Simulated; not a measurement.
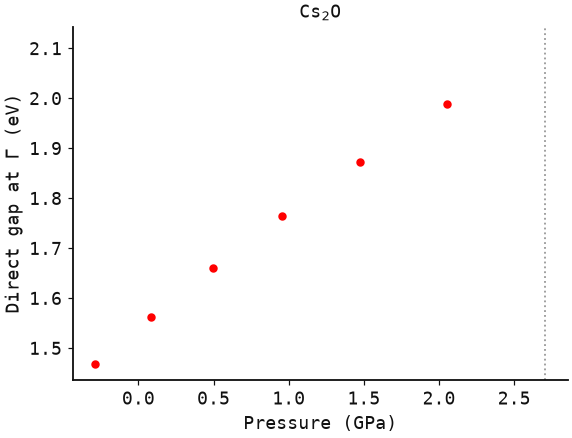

Direct gap at Γ. One run is left out (dotted line).

System: Cs2O, space group R-3m (No. 166), 3 atoms in the primitive cell. The cell is scaled at fixed shape and fractional positions. At 33.10 Å³/atom, a = 4.256 Å, c = 18.990 Å (hexagonal axes). Method: PBE, built-in PAW, no spin polarisation, no spin-orbit coupling, 7×7×7 k mesh, 420 eV cutoff.

```
pressure  Γ (eV)  volume (Å³/atom)
−0.3 GPa    1.47             35.09
 0.1 GPa    1.56             34.42
 0.5 GPa    1.66             33.76
 1.0 GPa    1.76             33.10
 1.5 GPa    1.87             32.44
 2.1 GPa    1.99             31.78
```

Fill in the row for 2.7 GPa.

A fit through the other points gives 2.14 eV at Γ (a straight line). The run itself gives 2.11 eV, within 0.03 eV of the estimate.

The smallest gap over all k points computed is 0.99, 1.05, 1.11, 1.18, 1.24, 1.32 and 1.39 eV in turn; it lies up to 0.72 eV under the lowest value plotted. Spin-orbit coupling is left out, which matters for Cs. LDA, GGA and most meta-GGA functionals understate gaps. A mesh with an odd division misses points of the zone boundary, where a smaller gap can lie.

Timing: 7 timed runs behind this (PBE single point; inputs of 3 atoms) took 2.5 to 3.7 s of wall time each (median 3 s), on 2 threads of Intel Xeon at 2.7 GHz. Launch command: `dft run input.yaml --threads 2 --pin off --max-ram 5120MiB --backend cpu --events-out ev --progress --plain --runs-dir out`. The hosts were shared with other jobs. The program was a development build.
